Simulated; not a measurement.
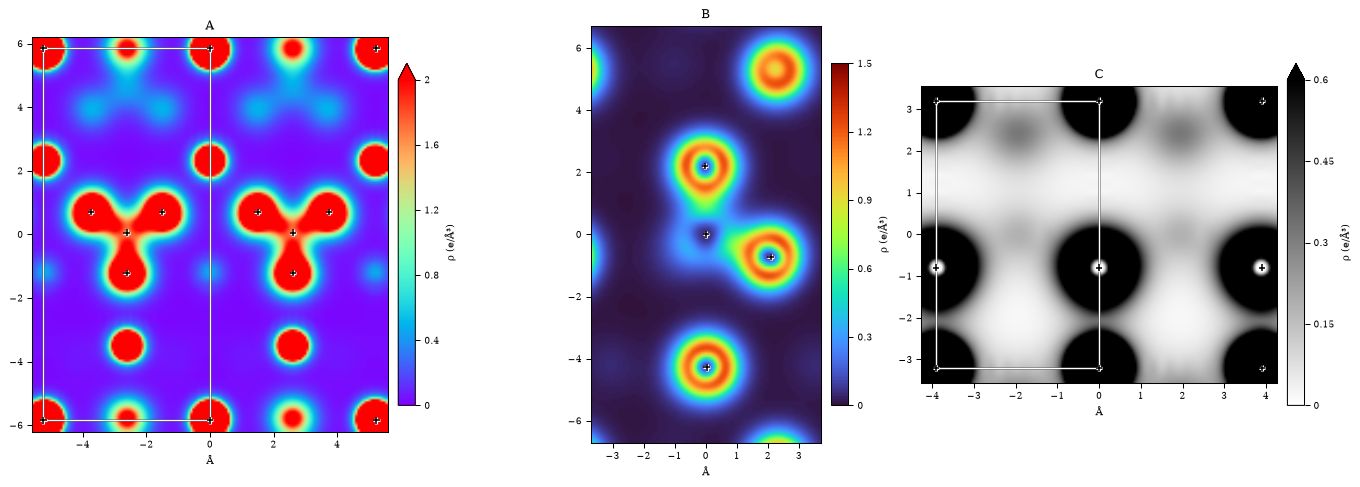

The valence electron density of 3 systems, each on a plane through atoms (crosses mark nuclei in the plane).

Level of theory: DFT, PBE, plane-wave PAW, default files, scalar-relativistic.

System 1: SiBr$_{4}$, the (101̄) plane of the conventional cell. Space group P2₁/c.

```
CELL_PARAMETERS angstrom
10.13190 0.00000 0.00000
0.00000 6.70020 0.00000
-2.24488 0.00000 9.98977
ATOMIC_POSITIONS crystal
Si 0.25140 0.57496 0.64092
Si 0.74860 0.07496 0.85908
Si 0.74860 0.42504 0.35908
Si 0.25140 0.92504 0.14092
Br 0.19252 0.88638 0.58552
Br 0.80748 0.38638 0.91448
Br 0.80748 0.11362 0.41448
Br 0.19252 0.61362 0.08552
Br 0.30269 0.41983 0.46850
Br 0.69731 0.91983 0.03150
Br 0.69731 0.58017 0.53150
Br 0.30269 0.08017 0.96850
Br 0.08068 0.42054 0.69964
Br 0.91932 0.92054 0.80036
Br 0.91932 0.57946 0.30036
Br 0.08068 0.07946 0.19964
Br 0.42874 0.57201 0.81039
Br 0.57126 0.07201 0.68961
Br 0.57126 0.42799 0.18961
Br 0.42874 0.92799 0.31039
```

System 2: CuCl, the (100) plane of the conventional cell. Space group P6₃mc; computed pressure about −3 GPa in this cell; computed without spin polarisation.

```yaml
crystal:
  lattice:
    - [3.91000, 0.00000, 0.00000]
    - [-1.95500, 3.38616, 0.00000]
    - [0.00000, 0.00000, 6.42000]
  atoms:
    - { symbol: Cu, position: [0.33333, 0.66667, 0.00471] }
    - { symbol: Cu, position: [0.66667, 0.33333, 0.50471] }
    - { symbol: Cl, position: [0.33333, 0.66667, 0.38029] }
    - { symbol: Cl, position: [0.66667, 0.33333, 0.88029] }
```

System 3: Na$_{2}$CO$_{3}$, the (101) plane of the conventional cell. Space group C2/m; computed pressure about 2 GPa in this cell.

```
CELL_PARAMETERS angstrom
8.90500 0.00000 0.00000
0.00000 5.23700 0.00000
-1.18656 0.00000 5.92740
ATOMIC_POSITIONS crystal
Na 0.00000 0.00000 0.00000
Na 0.50000 0.50000 0.00000
Na 0.00000 0.00000 0.50000
Na 0.50000 0.50000 0.50000
Na 0.17017 0.50000 0.74563
Na 0.67017 0.00000 0.74563
Na 0.32983 0.00000 0.25437
Na 0.82983 0.50000 0.25437
C 0.16501 0.50000 0.24943
C 0.66501 0.00000 0.24943
C 0.33499 0.00000 0.75057
C 0.83499 0.50000 0.75057
O 0.10184 0.28647 0.28863
O 0.60184 0.78647 0.28863
O 0.39816 0.78647 0.71137
O 0.89816 0.28647 0.71137
O 0.39816 0.21353 0.71137
O 0.89816 0.71353 0.71137
O 0.10184 0.71353 0.28863
O 0.60184 0.21353 0.28863
O 0.29086 0.50000 0.17243
O 0.79086 0.00000 0.17243
O 0.20914 0.00000 0.82757
O 0.70914 0.50000 0.82757
```

Question: Which map belongs to which system?

Answer: Panel A is system 3, Na$_{2}$CO$_{3}$: the plane holds Na, C and O. C–O (1.29 Å): the density is about 2.8 e/Å³ at the midpoint. Panel B is system 1, SiBr$_{4}$: the plane holds Si and Br. Si–Br (2.21 Å): the density is about 0.79 e/Å³ at the midpoint. Panel C is system 2, CuCl: the plane holds Cu and Cl. Cu–Cl (2.41 Å): the density is about 0.38 e/Å³ at the midpoint.

Timing: 3 timed runs behind this (inputs of 4 to 20 atoms) took 25 s to 7.5 min of wall time each, on one thread of Arm Neoverse V1 or Arm Neoverse V2. Launch command of the longest: `dft run input.yaml --threads 1 --pin off --max-ram 3072MiB --backend cpu --events-out ev --progress --plain --runs-dir out`. The hosts were shared, so the times are rough. The program was a development build.
